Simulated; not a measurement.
Consider this structure.

```
W Se S
1.0
     6.37549    1.84045   -7.47445
    -1.59387   -6.44156   -7.47445
    -4.78162    4.60112   -7.47445
W Se S
13 1 25
Direct
  0.30753 0.92239 0.76901
  0.61479 0.84518 0.53806
  0.23031 0.69145 0.07626
  0.53790 0.61477 0.84624
  0.15449 0.45857 0.38286
  0.07659 0.22965 0.69179
  0.92137 0.76935 0.30519
  0.84370 0.53624 0.61597
  0.46174 0.38391 0.15346
  0.76905 0.30685 0.92322
  0.38476 0.15277 0.46138
  0.99990 0.99963 0.99939
  0.69199 0.07660 0.23053
  0.89548 0.51034 0.35696
  0.21326 0.44141 0.13299
  0.82655 0.28638 0.67473
  0.13584 0.20908 0.44266
  0.75019 0.05757 0.98115
  0.67151 0.82811 0.28803
  0.51967 0.36506 0.90419
  0.44271 0.13454 0.21168
  0.05810 0.98025 0.75012
  0.36538 0.90351 0.51958
  0.98117 0.75070 0.05570
  0.59421 0.59605 0.59732
  0.28864 0.67296 0.82686
  0.04192 0.65679 0.50341
  0.35118 0.58195 0.27492
  0.96708 0.42831 0.81266
  0.27454 0.35138 0.58207
  0.89061 0.19761 0.12124
  0.81345 0.96604 0.42857
  0.65976 0.50548 0.04422
  0.58275 0.27462 0.35209
  0.19810 0.12097 0.88993
  0.50611 0.04332 0.65959
  0.12059 0.88941 0.19799
  0.73651 0.73546 0.73602
  0.42845 0.81297 0.96759
```

### Work out the structure from the coordinates.

Formula: W13SeS25. The structure has R3 (No. 146) symmetry and a rhombohedral (trigonal R) lattice. The cell comprises 1 formula unit: 13 W, 1 Se, 25 S. Each Se atom is coordinated by three W in a trigonal pyramidal arrangement at 2.55 Å. The coordination shell of S holds three W in a trigonal pyramidal arrangement at 2.41 to 2.42 Å. Some metal-metal contacts may not be counted. Coordination numbers (contacts within bonding distance): W 6. Some metal-metal contacts may not be counted. The contacts within bonding distance build W13SeS25 layers parallel to (111).

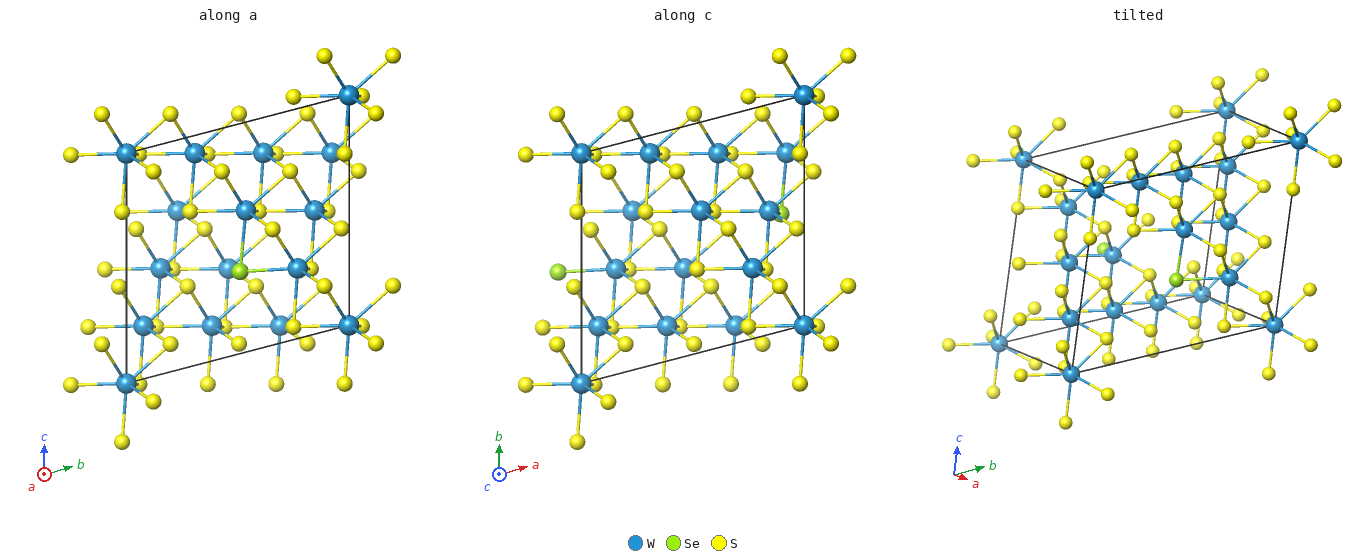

Ball-and-stick drawing of the structure, looking along the a axis, along the c axis and slightly off an axis. The simulation cell is outlined; an atom on or near a face, edge or corner is repeated at each equivalent position. Some neighbours outside the box are added.

Source of the structure: a structure listed in the Materials Project, repeated into a supercell with a point defect put in. The atoms were relaxed in a fixed cell with DFT PBE, scalar-relativistic, plane waves, PAW.

Cost: the PBE relaxation behind this (39 atoms in its input) took 2.9 min on 4 threads of Arm Neoverse V2, with a peak memory of 3.4 GiB. The command was `dft run input.yaml --threads 4 --pin off --max-ram 10240MiB --backend cpu --events-out ev --progress --plain --runs-dir out`. The host was shared with other jobs. The program was a development build.
